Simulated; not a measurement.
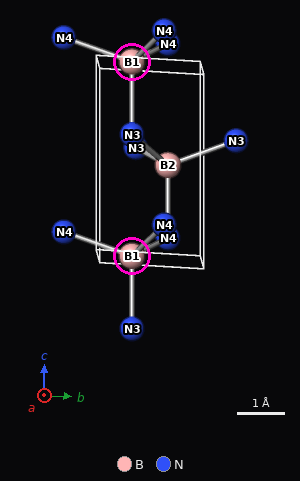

Crystalline BN (P6_3mc): B1 (one in each cell of 4 atoms) is moved over the plane of the Cartesian directions y and z, all else fixed. The picture shows the reference cell. The ringed atoms are those of the scanned coordinate. A ball-and-stick model of the cell of the calculation, seen nearly along the normal of the scanned plane.

Computed with DFT PBE, scalar-relativistic, plane waves, PAW. Set-up: plane-wave cutoff 420 eV; k-point mesh 12 × 12 × 6; occupations gaussian; smearing width 0.05 eV; no spin polarisation. Energies (free energies at the smearing named) are counted from the cell as listed in its source, which wasn't relaxed.

```xyz
4
Lattice="2.5539 0.0000 0.0000 -1.2770 2.2118 0.0000 0.0000 0.0000 4.2269" Properties=species:S:1:pos:R:3 pbc="T T T"
B     1.2770    0.7373    4.2257
B     0.0000    1.4745    2.1123
N     1.2770    0.7373    2.6430
N     0.0000    1.4745    0.5295
```

Question: Predict the energy profile on a grid with rows −0.450, −0.225, 0.000, 0.225, 0.450 and columns −0.450, −0.225, 0.000, 0.225, 0.450 (displacement along y (Å); displacement along z (Å)).

Answer: Rows: displacement along y (Å); columns: displacement along z (Å); values in eV/cell.

|  | −0.450 | −0.225 | 0.000 | 0.225 | 0.450 |
| --- | --- | --- | --- | --- | --- |
| −0.450 | 5.43 | 2.91 | 3.74 | 6.44 | 8.94 |
| −0.225 | 5.71 | 1.48 | 0.75 | 1.76 | 3.19 |
| 0.000 | 5.96 | 1.11 | 0.00 | 0.67 | 1.93 |
| 0.225 | 5.65 | 1.33 | 0.48 | 1.34 | 2.70 |
| 0.450 | 5.00 | 1.80 | 1.43 | 2.59 | 4.04 |

In pairs of (displacement along y (Å); displacement along z (Å)): the lowest computed point lies at (0.000, 0.000) (0.00 eV/cell), the highest at (−0.450, 0.450) (8.94 eV/cell). The band gap on the mesh, 5.21 eV in the reference, closes at 4 of the 25 computed points.

As a map, interpolated between the computed points (dots):

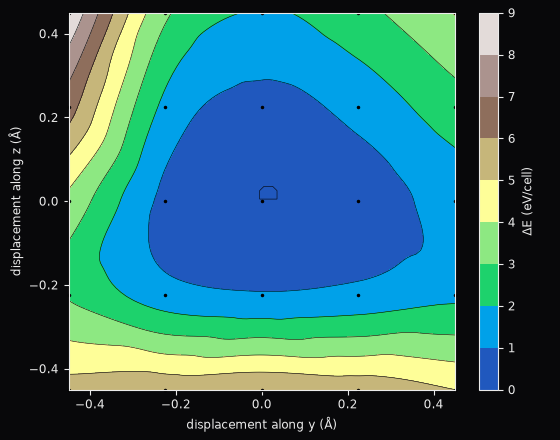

Time and hardware: 25 of the runs behind this (PBE single point; inputs of 4 atoms) took 2 to 8 s of wall time each (median 5.8 s), on one thread of Intel Xeon Platinum 8259CL (Skylake/Cascade Lake). Launch command: `dft run input.yaml --threads 1 --pin off --max-ram 2560MiB --backend cpu --events-out ev --progress --plain --runs-dir out`. The hosts were shared, so the times are rough. The program was a development build.
